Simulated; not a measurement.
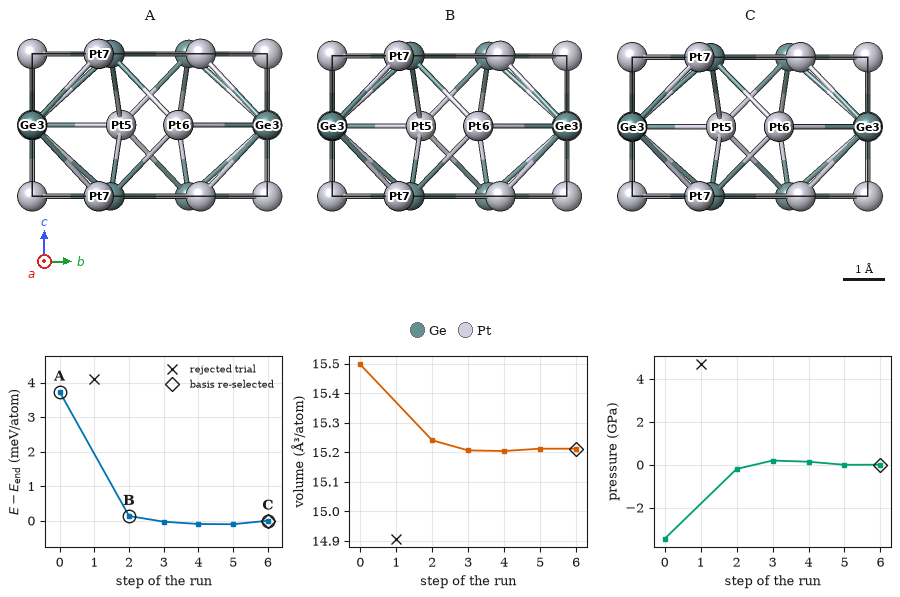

Frames of a relaxation of crystalline GePt2 (set up in P-62m), marked on the history of the run. The picture is a ball-and-stick view of the cell of the calculation, seen along the a axis.

Theory: DFT PBEsol, scalar-relativistic, plane waves, PAW. (plane-wave cutoff 420 eV; k-point mesh 6 × 6 × 10; occupations gaussian; smearing width 0.1 eV; no spin polarisation; cell and atoms relaxed; force threshold 0.005 eV/Å; at most 80 steps)

What happens along the run?

The largest moves relative to the cell, 0.012 Å, are those of Pt atoms. Ge stays in place. Cell: a = b 6.744 → 6.761 Å (+0.2 %), c 3.541 → 3.459 Å (−2.3 %). Volume −1.8 %. Some distances before and after: Ge–Pt 2.757 → 2.737 Å, Ge–Pt 2.604 → 2.589 Å. The space group stays P-62m (No. 189). Over 4 accepted moves (6 points after the start) the energy falls by 3.7 meV per atom. Largest force component: 0.02 eV/Å at the start, 0.0011 eV/Å at the end. Pressure: −3.45 GPa at the start and 0.00 GPa at the end. The line search rejected the trial step at point 1 of the run, counted from 0. At 1 point the geometry stayed and the basis and grid were re-selected for the new cell (energy shift of 0.1 meV per atom at most each time). Cost: 2.6 min on 2 threads of AMD EPYC 7B13 (Zen 3), on a shared host, peak memory 0.76 GiB. Energy changes below include the shifts from bases selected anew. From step 0 to 2: volume −1.7 %, energy −3.6 meV per atom. From step 2 to 6: volume −0.2 %, energy −0.1 meV per atom.

```csv
step,"E − E(0), meV/atom","largest force component, eV/Å","pressure, GPa","volume, Å³/atom",note
0,0.00,0.0205,-3.45,15.497,
1,0.37,0.0650,4.67,14.907,rejected
2,-3.60,0.0126,-0.20,15.240,
3,-3.76,0.0113,0.20,15.206,
4,-3.83,0.0051,0.14,15.204,
5,-3.83,0.0011,0.00,15.212,
6,-3.73,0.0011,0.00,15.212,"same geometry, new basis"
```
